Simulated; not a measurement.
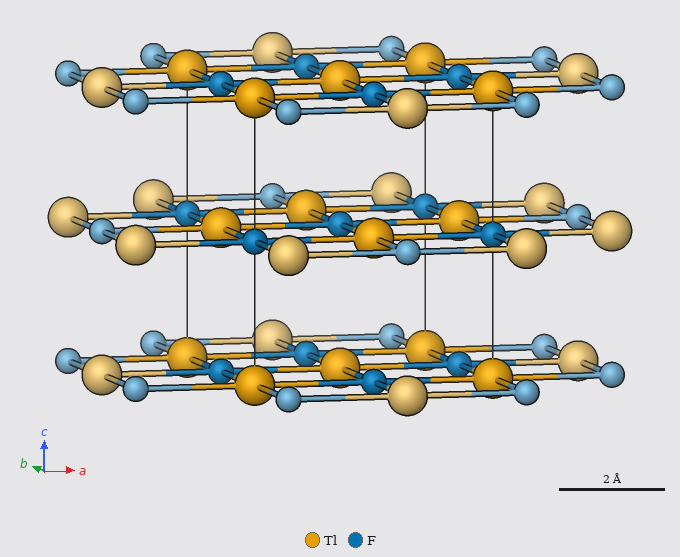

**Figure 1.** The starting structure (ball-and-stick view of the cell 4 times as large as that of the calculation, set on its symmetry axes, seen slightly off an axis; neighbours outside the cell are drawn fainter).

## Run report: TlF, geometry relaxation (part 1 of 2)

TlF (Fmmm, 2 atoms in the cell), computed with DFT, PBEsol, plane waves, PAW, no spin polarisation.

The structure derives from an entry of the Crystallography Open Database. Some settings of this run were made unusual or wrong on purpose.

**Input**
```yaml
crystal:
  lattice:
    - [0.0, 2.4962694144, 2.7620233011]
    - [2.3531711677, 0.0, 2.7620233011]
    - [2.3531711677, 2.4962694144, 0.0]
  atoms:
    - { symbol: Tl, position: [0.0, 0.0, 0.0] }
    - { symbol: F, position: [0.5, 0.5, 0.5] }
kpoints:
  mp_grid: { grid: [9, 9, 9] }
scf:
  occupations: { method: fermi_dirac, width: 0.03 }
  max_iter: 80
hamiltonian:
  xc: pbesol
  pseudopotentials: { kind: paw }
output:
  forces: true
  stress: true
relax:
  f_tol: 0.01
  max_steps: 30
  cell: { stress_tol: 0.17, fix: [volume] }
basis:
  ecutwfc: "50 eV"
```

Run as:
```bash
dft run input.yaml --threads 1 --pin off --max-ram 2048MiB --backend cpu --events-out ev --progress --plain --runs-dir out
```

**Output**
```
Warning: basis.ecutwfc = 50 eV is below the records' recommended 420 eV, and the density's cutoff is lower with it unless basis.ecutrho_ratio is high enough to keep the records' density cutoff: compare with a run at a higher cutoff
The last accepted step is kept in [file] (removed where the run ends without a failure and the disk answers)
Engine: dft, x86_64-unknown-linux-gnu
Pseudopotentials: kind: paw
Pseudopotential: Tl, paw, valence charge 13, recommended cutoff 420 eV (normal), Tl.paw
Pseudopotential: F, paw, valence charge 7, recommended cutoff 420 eV (normal), F.paw
Functional definition: PBEsol
  exchange = pbesol_x
  correlation = pbesol_c
Crystal: 2 atoms, lattice volume = 32.449 Å³
Basis set: ecut = 50 eV, 23 PW (Γ), exchange–correlation on 18×18×16 points (8 copies of the dense FFT grid, shifted against one another)
Bands: 14, of which v1, the nominal top of the filled ones, is band 10 counted from 1 (9 counted from 0)
Symmetry: 8 space group operations
Space group: Fmmm (ITA 69), of the structure as read, at distance tolerance 3.2e-5 Å
k-points: 125 of 729
Non-local potential: Tl, projectors of the file, l = 0: 2, l = 1: 2, l = 2: 2, l = 3: 1
Non-local potential: F, projectors of the file, l = 0: 2, l = 1: 2, l = 2: 1
PAW form: soft (Blöchl's): semilocal exchange-correlation on the pseudo side does not see the compensation charge
PAW frozen core: Tl, regenerated for the run's functional, and the local potential with it (the file was generated under x = pbe(κ = 0.804, μ = 0.2195149727645171), c = pbe(β = 0.06672455060314922))
PAW frozen core: F, regenerated for the run's functional, and the local potential with it (the file was generated under x = pbe(κ = 0.804, μ = 0.2195149727645171), c = pbe(β = 0.06672455060314922))
PAW one-centre angular grid: Tl, 590 points (default); XC on 64 Gauss nodes
PAW one-centre angular grid: F, 110 points (default); XC on 64 Gauss nodes
Initial density: superposition of atomic densities (neutral atoms: chi_scale 0, normalization atom), corrected by the library's trained network
Initial wavefunctions: pseudopotential atomic-orbital guess
Functional: x = pbesol(κ = 0.804, μ = 0.12345679012345678), c = pbesol(β = 0.046)
SCF iter   1: F=—  HF=-11841.592466 eV  |F-HF|=—  |Δ(HF+E_count)|=         —  Δρ=1.15e0  dr2=3.98e2  ethr=1.77e-3  ⟨swp⟩=1.0  Hψ=3239  notcnv=0
preconditioner: auto → LDOS  [metal: Δε(μ)=0.032 eV  Ē_g=14.726 eV  σ=0.030 eV  W_gap=0.26  n_scr=10 (ndim 8)  ℏωp=29.2 eV  f_vac=0.139  D(μ)=0.86/eV (n_scr^D=8)  β→1.0]
SCF iter   2: F=—  HF=-11590.198214 eV  |F-HF|=—  |Δ(HF+E_count)|=    2.51e2  Δρ=1.05e-1  dr2=4.76e0  ethr=1.77e-3  ⟨swp⟩=4.9  Hψ=9138  notcnv=0
SCF iter   3: F=—  HF=-11588.041453 eV  |F-HF|=—  |Δ(HF+E_count)|=    2.16e0  Δρ=1.37e-2  dr2=6.17e-2  ethr=1.77e-3  ⟨swp⟩=2.6  Hψ=4313  notcnv=0
SCF iter   4: F=—  HF=-11588.037746 eV  |F-HF|=—  |Δ(HF+E_count)|=   3.71e-3  Δρ=2.11e-3  dr2=1.64e-3  ethr=3.08e-4  ⟨swp⟩=2.1  Hψ=2710  notcnv=0  defer=4
SCF iter   5: F=—  HF=-11588.038165 eV  |F-HF|=—  |Δ(HF+E_count)|=   4.19e-4  Δρ=2.70e-4  dr2=3.11e-5  ethr=8.20e-6  ⟨swp⟩=1.5  Hψ=1872  notcnv=0  defer=1
SCF iter   6: F=—  HF=-11587.903435 eV  |F-HF|=—  |Δ(HF+E_count)|=   1.35e-1  Δρ=6.04e-5  dr2=1.69e-6  ethr=1.56e-7  ⟨swp⟩=2.1  Hψ=2831  notcnv=0
SCF iter   7: F=-11587.903434 eV  HF=-11587.903434 eV  |F-HF|=6.68e-8  |Δ(HF+E_count)|=   7.67e-7  Δρ=1.23e-5  dr2=7.96e-8  ethr=5.00e-10  ⟨swp⟩=3.7  Hψ=4985  notcnv=0
SCF 1 converged in 7 iterations: F = -11587.903434 eV  dr2 = 7.96e-8
  greatest PAW one-centre occupation: 0.949 electrons in one spin orbital (limit 2), on the F atom at site 1 (counted from 0), in its partial waves of l = 0
relax step   1: F+E_penalty+E_count = -11587.90343389 eV  Δ(F+E_penalty+E_count) = +0.000e0 eV  max|allowed force component| = 4.260e-29 eV/Å  Δτ_max = 0.0000 Å  P = -1464.602 GPa  Ω = 32.449 Å³  fix = [volume]  reactions: volume -1464.602 GPa  (7 SCF iters, dr2 threshold 1.00e-7 eV, accepted)
Basis set: ecut = 50 eV, 27 PW (Γ), exchange–correlation on 18×18×16 points (8 copies of the dense FFT grid, shifted against one another)
Initial density: handed on by an earlier stage of this run
Initial wavefunctions: those handed on with the density
iter 1 solved again at ethr=1.59e-3 eV; its pass at ethr=3.10e-3 eV (dr2=3.19e-1 eV) is discarded
SCF iter   1: F=—  HF=-11588.552076 eV  |F-HF|=—  |Δ(HF+E_count)|=         —  Δρ=4.86e-2  dr2=3.19e-1  ethr=1.59e-3  ⟨swp⟩=1.0  Hψ=5987  notcnv=0
preconditioner: auto → Kerker (q_TF=auto, 2.517 Å⁻¹)  [metal: Δε(μ)=0.009 eV  Ē_g=14.582 eV  σ=0.030 eV  W_gap=0.07  n_scr=10 (ndim 8)  ℏωp=27.7 eV  f_vac=0.000  D(μ)=1.15/eV (n_scr^D=12)]
SCF iter   2: F=—  HF=-11588.483396 eV  |F-HF|=—  |Δ(HF+E_count)|=   6.87e-2  Δρ=2.89e-2  dr2=1.18e-1  ethr=1.59e-3  ⟨swp⟩=1.0  Hψ=1750  notcnv=0
SCF iter   3: F=—  HF=-11588.440647 eV  |F-HF|=—  |Δ(HF+E_count)|=   4.27e-2  Δρ=1.50e-3  dr2=5.20e-4  ethr=5.90e-4  ⟨swp⟩=1.7  Hψ=1866  notcnv=0
SCF iter   4: F=—  HF=-11588.440600 eV  |F-HF|=—  |Δ(HF+E_count)|=   4.75e-5  Δρ=2.42e-4  dr2=2.20e-5  ethr=2.60e-6  ⟨swp⟩=1.8  Hψ=2580  notcnv=0
SCF iter   5: F=—  HF=-11588.310393 eV  |F-HF|=—  |Δ(HF+E_count)|=   1.30e-1  Δρ=7.70e-5  dr2=2.96e-6  ethr=1.10e-7  ⟨swp⟩=2.2  Hψ=2664  notcnv=0
SCF iter   6: F=-11588.310392 eV  HF=-11588.310392 eV  |F-HF|=3.52e-8  |Δ(HF+E_count)|=   1.02e-6  Δρ=1.88e-5  dr2=1.31e-7  ethr=1.00e-9  ⟨swp⟩=2.7  Hψ=5698  notcnv=0
SCF 2 converged in 6 iterations: F = -11588.310392 eV  dr2 = 1.31e-7
  greatest PAW one-centre occupation: 0.947 electrons in one spin orbital (limit 2), on the F atom at site 1 (counted from 0), in its partial waves of l = 0
relax step   2: F+E_penalty+E_count = -11588.31039179 eV  Δ(F+E_penalty+E_count) = -4.070e-1 eV  max|allowed force component| = 2.051e-29 eV/Å  Δτ_max = 0.0000 Å  P = -1481.886 GPa  Ω = 32.449 Å³  fix = [volume]  reactions: volume -1481.886 GPa  (6 SCF iters, dr2 threshold 2.00e-7 eV, accepted)
[... from here on the SCF iterations and repeated set-up lines of each step are left out, up to the last step ...]
SCF 3 converged in 5 iterations: F = -11588.452871 eV  dr2 = 1.53e-7
relax step   3: F+E_penalty+E_count = -11588.45287125 eV  Δ(F+E_penalty+E_count) = -1.425e-1 eV  max|allowed force component| = 5.128e-30 eV/Å  Δτ_max = 0.0000 Å  P = -1479.853 GPa  Ω = 32.449 Å³  fix = [volume]  reactions: volume -1479.853 GPa  (5 SCF iters, dr2 threshold 2.00e-7 eV, accepted)
SCF 4 converged in 5 iterations: F = -11588.454615 eV  dr2 = 7.23e-9
relax step   4: F+E_penalty+E_count = -11588.45461477 eV  Δ(F+E_penalty+E_count) = -1.744e-3 eV  max|allowed force component| = 1.972e-30 eV/Å  Δτ_max = 0.0000 Å  P = -1480.127 GPa  Ω = 32.449 Å³  fix = [volume]  reactions: volume -1480.127 GPa  (5 SCF iters, dr2 threshold 2.00e-7 eV, accepted)
SCF 5 converged in 4 iterations: F = -11588.454620 eV  dr2 = 2.79e-9
relax step   5: F+E_penalty+E_count = -11588.45461983 eV  Δ(F+E_penalty+E_count) = -5.063e-6 eV  max|allowed force component| = 1.420e-29 eV/Å  Δτ_max = 0.0000 Å  P = -1480.196 GPa  Ω = 32.449 Å³  fix = [volume]  reactions: volume -1480.196 GPa  (4 SCF iters, dr2 threshold 1.52e-7 eV, accepted)
SCF 6 converged in 8 iterations: F = -11587.224066 eV  dr2 = 3.65e-11
relax step   6: F+E_penalty+E_count = -11587.22406601 eV  Δ(F+E_penalty+E_count) = +1.231e0 eV  max|allowed force component| = 2.367e-29 eV/Å  Δτ_max = 0.0000 Å  P = -1484.695 GPa  Ω = 32.449 Å³  fix = [volume]  reactions: volume -1484.695 GPa  stress off target by 5.42e1 GPa on what of the cell is left free  SCF on the basis re-selected at this cell (its energy is not comparable with the rows above)  (8 SCF iters)
SCF 7 converged in 5 iterations: F = -11587.458250 eV  dr2 = 1.97e-7
relax step   7: F+E_penalty+E_count = -11587.45825034 eV  Δ(F+E_penalty+E_count) = -2.342e-1 eV  max|allowed force component| = 5.916e-30 eV/Å  Δτ_max = 0.0000 Å  P = -1493.577 GPa  Ω = 32.449 Å³  fix = [volume]  reactions: volume -1493.577 GPa  (5 SCF iters, dr2 threshold 2.00e-7 eV, accepted)
SCF 8 converged in 5 iterations: F = -11587.463251 eV  dr2 = 1.97e-8
relax step   8: F+E_penalty+E_count = -11587.46325055 eV  Δ(F+E_penalty+E_count) = -5.000e-3 eV  max|allowed force component| = 3.106e-30 eV/Å  Δτ_max = 0.0000 Å  P = -1493.226 GPa  Ω = 32.449 Å³  fix = [volume]  reactions: volume -1493.226 GPa  (5 SCF iters, dr2 threshold 2.00e-7 eV, accepted)
SCF 9 converged in 3 iterations: F = -11587.463255 eV  dr2 = 4.87e-8
relax step   9: F+E_penalty+E_count = -11587.46325534 eV  Δ(F+E_penalty+E_count) = -4.793e-6 eV  max|allowed force component| = 7.100e-30 eV/Å  Δτ_max = 0.0000 Å  P = -1493.208 GPa  Ω = 32.449 Å³  fix = [volume]  reactions: volume -1493.208 GPa  (3 SCF iters, dr2 threshold 1.61e-7 eV, accepted)
SCF 10 converged in 7 iterations: F = -11587.786013 eV  dr2 = 3.03e-11
relax step  10: F+E_penalty+E_count = -11587.78601289 eV  Δ(F+E_penalty+E_count) = -3.228e-1 eV  max|allowed force component| = 1.006e-29 eV/Å  Δτ_max = 0.0000 Å  P = -1497.396 GPa  Ω = 32.449 Å³  fix = [volume]  reactions: volume -1497.396 GPa  stress off target by 3.52e1 GPa on what of the cell is left free  SCF on the basis re-selected at this cell (its energy is not comparable with the rows above)  (7 SCF iters)
SCF 11 converged in 5 iterations: F = -11587.866401 eV  dr2 = 6.05e-8
relax step  11: F+E_penalty+E_count = -11587.86640131 eV  Δ(F+E_penalty+E_count) = -8.039e-2 eV  max|allowed force component| = 1.183e-29 eV/Å  Δτ_max = 0.0000 Å  P = -1500.024 GPa  Ω = 32.449 Å³  fix = [volume]  reactions: volume -1500.024 GPa  (5 SCF iters, dr2 threshold 2.00e-7 eV, accepted)
SCF 12 converged in 3 iterations: F = -11587.866498 eV  dr2 = 6.43e-8
relax step  12: F+E_penalty+E_count = -11587.86649765 eV  Δ(F+E_penalty+E_count) = -9.634e-5 eV  max|allowed force component| = 9.466e-30 eV/Å  Δτ_max = 0.0000 Å  P = -1499.978 GPa  Ω = 32.449 Å³  fix = [volume]  reactions: volume -1499.978 GPa  (3 SCF iters, dr2 threshold 2.00e-7 eV, accepted)
SCF 13 converged in 6 iterations: F = -11588.305729 eV  dr2 = 1.54e-10
relax step  13: F+E_penalty+E_count = -11588.30572949 eV  Δ(F+E_penalty+E_count) = -4.392e-1 eV  max|allowed force component| = 9.466e-30 eV/Å  Δτ_max = 0.0000 Å  P = -1503.998 GPa  Ω = 32.449 Å³  fix = [volume]  reactions: volume -1503.998 GPa  stress off target by 1.72e1 GPa on what of the cell is left free  SCF on the basis re-selected at this cell (its energy is not comparable with the rows above)  (6 SCF iters)
SCF 14 converged in 5 iterations: F = -11588.324612 eV  dr2 = 3.99e-8
relax step  14: F+E_penalty+E_count = -11588.32461194 eV  Δ(F+E_penalty+E_count) = -1.888e-2 eV  max|allowed force component| = 1.972e-30 eV/Å  Δτ_max = 0.0000 Å  P = -1504.794 GPa  Ω = 32.449 Å³  fix = [volume]  reactions: volume -1504.794 GPa  (5 SCF iters, dr2 threshold 2.00e-7 eV, accepted)
SCF 15 converged in 3 iterations: F = -11588.324632 eV  dr2 = 8.17e-8
relax step  15: F+E_penalty+E_count = -11588.32463232 eV  Δ(F+E_penalty+E_count) = -2.038e-5 eV  max|allowed force component| = 3.550e-30 eV/Å  Δτ_max = 0.0000 Å  P = -1504.801 GPa  Ω = 32.449 Å³  fix = [volume]  reactions: volume -1504.801 GPa  (3 SCF iters, dr2 threshold 2.00e-7 eV, accepted)
SCF 16 converged in 7 iterations: F = -11588.229010 eV  dr2 = 4.80e-11
relax step  16: F+E_penalty+E_count = -11588.22900974 eV  Δ(F+E_penalty+E_count) = +9.562e-2 eV  max|allowed force component| = 1.183e-29 eV/Å  Δτ_max = 0.0000 Å  P = -1504.763 GPa  Ω = 32.449 Å³  fix = [volume]  reactions: volume -1504.763 GPa  stress off target by 1.16e1 GPa on what of the cell is left free  SCF on the basis re-selected at this cell (its energy is not comparable with the rows above)  (7 SCF iters)
SCF 17 converged in 5 iterations: F = -11588.238234 eV  dr2 = 4.63e-8
relax step  17: F+E_penalty+E_count = -11588.23823383 eV  Δ(F+E_penalty+E_count) = -9.224e-3 eV  max|allowed force component| = 9.171e-30 eV/Å  Δτ_max = 0.0000 Å  P = -1505.182 GPa  Ω = 32.449 Å³  fix = [volume]  reactions: volume -1505.182 GPa  (5 SCF iters, dr2 threshold 2.00e-7 eV, accepted)
SCF 18 converged in 7 iterations: F = -11588.096967 eV  dr2 = 6.94e-11
relax step  18: F+E_penalty+E_count = -11588.09696701 eV  Δ(F+E_penalty+E_count) = +1.413e-1 eV  max|allowed force component| = 1.044e-29 eV/Å  Δτ_max = 0.0000 Å  P = -1502.690 GPa  Ω = 32.449 Å³  fix = [volume]  reactions: volume -1502.690 GPa  stress off target by 5.36e0 GPa on what of the cell is left free  SCF on the basis re-selected at this cell (its energy is not comparable with the rows above)  (7 SCF iters)
SCF 19 converged in 5 iterations: F = -11588.099025 eV  dr2 = 1.44e-7
relax step  19: F+E_penalty+E_count = -11588.09902534 eV  Δ(F+E_penalty+E_count) = -2.058e-3 eV  max|allowed force component| = 1.183e-30 eV/Å  Δτ_max = 0.0000 Å  P = -1502.850 GPa  Ω = 32.449 Å³  fix = [volume]  reactions: volume -1502.850 GPa  (5 SCF iters, dr2 threshold 2.00e-7 eV, accepted)
SCF 20 converged in 7 iterations: F = -11587.622918 eV  dr2 = 3.51e-11
relax step  20: F+E_penalty+E_count = -11587.62291768 eV  Δ(F+E_penalty+E_count) = +4.761e-1 eV  max|allowed force component| = 3.155e-30 eV/Å  Δτ_max = 0.0000 Å  P = -1500.720 GPa  Ω = 32.449 Å³  fix = [volume]  reactions: volume -1500.720 GPa  stress off target by 2.70e0 GPa on what of the cell is left free  SCF on the basis re-selected at this cell (its energy is not comparable with the rows above)  (7 SCF iters)
SCF 21 converged in 4 iterations: F = -11587.623364 eV  dr2 = 9.12e-8
relax step  21: F+E_penalty+E_count = -11587.62336426 eV  Δ(F+E_penalty+E_count) = -4.466e-4 eV  max|allowed force component| = 7.100e-30 eV/Å  Δτ_max = 0.0000 Å  P = -1500.767 GPa  Ω = 32.449 Å³  fix = [volume]  reactions: volume -1500.767 GPa  (4 SCF iters, dr2 threshold 2.00e-7 eV, accepted)
SCF 22 converged in 6 iterations: F = -11587.425290 eV  dr2 = 2.53e-11
relax step  22: F+E_penalty+E_count = -11587.42529002 eV  Δ(F+E_penalty+E_count) = +1.981e-1 eV  max|allowed force component| = 3.944e-31 eV/Å  Δτ_max = 0.0000 Å  P = -1499.753 GPa  Ω = 32.449 Å³  fix = [volume]  reactions: volume -1499.753 GPa  stress off target by 7.78e-1 GPa on what of the cell is left free  SCF on the basis re-selected at this cell (its energy is not comparable with the rows above)  (6 SCF iters)
SCF 23 converged in 3 iterations: F = -11587.425327 eV  dr2 = 1.48e-7
relax step  23: F+E_penalty+E_count = -11587.42532664 eV  Δ(F+E_penalty+E_count) = -3.662e-5 eV  max|allowed force component| = 2.426e-29 eV/Å  Δτ_max = 0.0000 Å  P = -1499.758 GPa  Ω = 32.449 Å³  fix = [volume]  reactions: volume -1499.758 GPa  (3 SCF iters, dr2 threshold 2.00e-7 eV, accepted)
SCF 24 converged in 7 iterations: F = -11587.246858 eV  dr2 = 1.17e-11
relax step  24: F+E_penalty+E_count = -11587.24685775 eV  Δ(F+E_penalty+E_count) = +1.785e-1 eV  max|allowed force component| = 2.367e-29 eV/Å  Δτ_max = 0.0000 Å  P = -1498.804 GPa  Ω = 32.449 Å³  fix = [volume]  reactions: volume -1498.804 GPa  stress off target by 2.01e0 GPa on what of the cell is left free  SCF on the basis re-selected at this cell (its energy is not comparable with the rows above)  (7 SCF iters)
SCF 25 converged in 4 iterations: F = -11587.247101 eV  dr2 = 6.77e-8
relax step  25: F+E_penalty+E_count = -11587.24710123 eV  Δ(F+E_penalty+E_count) = -2.435e-4 eV  max|allowed force component| = 7.494e-30 eV/Å  Δτ_max = 0.0000 Å  P = -1498.818 GPa  Ω = 32.449 Å³  fix = [volume]  reactions: volume -1498.818 GPa  (4 SCF iters, dr2 threshold 2.00e-7 eV, accepted)
SCF 26 converged in 7 iterations: F = -11586.630868 eV  dr2 = 2.40e-11
relax step  26: F+E_penalty+E_count = -11586.63086752 eV  Δ(F+E_penalty+E_count) = +6.162e-1 eV  max|allowed force component| = 2.268e-30 eV/Å  Δτ_max = 0.0000 Å  P = -1496.399 GPa  Ω = 32.449 Å³  fix = [volume]  reactions: volume -1496.399 GPa  stress off target by 1.56e0 GPa on what of the cell is left free  SCF on the basis re-selected at this cell (its energy is not comparable with the rows above)  (7 SCF iters)
SCF 27 converged in 4 iterations: F = -11586.631015 eV  dr2 = 5.50e-8
relax step  27: F+E_penalty+E_count = -11586.63101468 eV  Δ(F+E_penalty+E_count) = -1.472e-4 eV  max|allowed force component| = 0.000e0 eV/Å  Δτ_max = 0.0000 Å  P = -1496.402 GPa  Ω = 32.449 Å³  fix = [volume]  reactions: volume -1496.402 GPa  (4 SCF iters, dr2 threshold 2.00e-7 eV, accepted)
iter 1 solved again at ethr=4.36e-9 eV; its pass at ethr=3.10e-3 eV (dr2=8.71e-7 eV) is discarded
SCF iter   1: F=—  HF=-11586.721338 eV  |F-HF|=—  |Δ(HF+E_count)|=         —  Δρ=5.95e-5  dr2=8.71e-7  ethr=4.36e-9  ⟨swp⟩=1.0  Hψ=5974  notcnv=0
preconditioner: auto → Kerker (q_TF=auto, 2.517 Å⁻¹)  [metal: Δε(μ)=0.039 eV  Ē_g=14.224 eV  σ=0.030 eV  W_gap=0.30  n_scr=14 (ndim 8)  ℏωp=27.7 eV  f_vac=0.000  D(μ)=2.61/eV (n_scr^D=26)]
SCF iter   2: F=—  HF=-11586.631015 eV  |F-HF|=—  |Δ(HF+E_count)|=   9.03e-2  Δρ=1.44e-5  dr2=5.26e-8  ethr=4.36e-9  ⟨swp⟩=2.4  Hψ=3088  notcnv=0
SCF iter   3: F=—  HF=-11586.631015 eV  |F-HF|=—  |Δ(HF+E_count)|=   1.33e-8  Δρ=9.79e-6  dr2=2.47e-8  ethr=2.63e-10  ⟨swp⟩=1.0  Hψ=1752  notcnv=0
SCF iter   4: F=—  HF=-11586.631015 eV  |F-HF|=—  |Δ(HF+E_count)|=   1.05e-8  Δρ=9.88e-7  dr2=3.27e-10  ethr=1.24e-10  ⟨swp⟩=1.6  Hψ=1961  notcnv=0
SCF iter   5: F=-11586.631015 eV  HF=-11586.631015 eV  |F-HF|=3.64e-12  |Δ(HF+E_count)|=  1.15e-10  Δρ=3.23e-7  dr2=2.04e-11  ethr=1.16e-12  ⟨swp⟩=3.5  Hψ=4823  notcnv=0
SCF 28 converged in 5 iterations: F = -11586.631015 eV  dr2 = 2.04e-11
relax step  28: F+E_penalty+E_count = -11586.63101469 eV  Δ(F+E_penalty+E_count) = -8.804e-9 eV  max|allowed force component| = 9.861e-31 eV/Å  Δτ_max = 0.0000 Å  P = -1496.405 GPa  Ω = 32.449 Å³  fix = [volume]  reactions: volume -1496.405 GPa  stress off target by 3.69e-3 GPa on what of the cell is left free  SCF on the basis re-selected at this cell (its energy is not comparable with the rows above)  (5 SCF iters)
```

Time and hardware: the run behind this (2 atoms in its input) took 14 s of wall time on one thread of AMD EPYC 7R43 (Zen 3), with a peak memory of 0.32 GiB. The host was shared, so the time is rough. The program was a development build.
